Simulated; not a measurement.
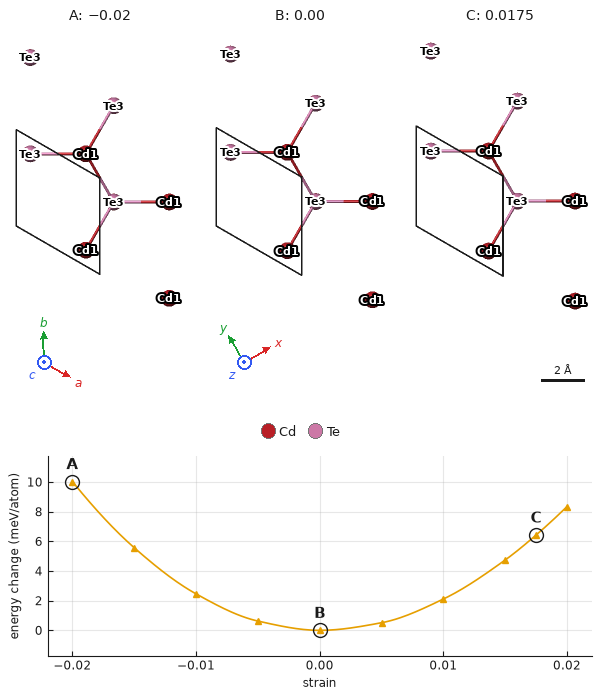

A scan of crystalline CdTe (Cmc2_1): the cell is strained equally along x and y, with the atoms kept at their fractional coordinates. x, y and z are the Cartesian axes of the input. The lettered frames are marked on the plot. The picture is a ball-and-stick view of the cell of the calculation, repeated 2 × 2 × 1 with one cell outlined, seen along the c axis.

The calculation used an electronic-structure code, DFT PBEsol, scalar-relativistic, plane waves, PAW. Settings: plane-wave cutoff 420 eV; k-point mesh 6 × 6 × 4; occupations gaussian; smearing width 0.05 eV; no spin polarisation. Energies (free energies at the smearing named) are counted from the relaxed crystal.

Question: Read off the main features of the energy profile.

Answer: The lowest computed point lies at the strain 0.00 (0.0 meV/atom). The curvature at zero strain, (1/V) d²E/dε², is about 210 GPa; it is C₁₁ + C₂₂ + 2C₁₂ with clamped ions. The distortion keeps the space group Cmc2_1. At the strain −0.02 the cell of the drawing goes a 4.583 → 4.491 Å, b 4.583 → 4.491 Å.

Timing: 10 of the runs behind this (PBEsol single point; inputs of 4 atoms) needed 15 to 23 s of wall time each (median 20 s), on one thread of AMD EPYC 7R13 (Zen 3). The hosts were shared with other jobs. The program was a development build.
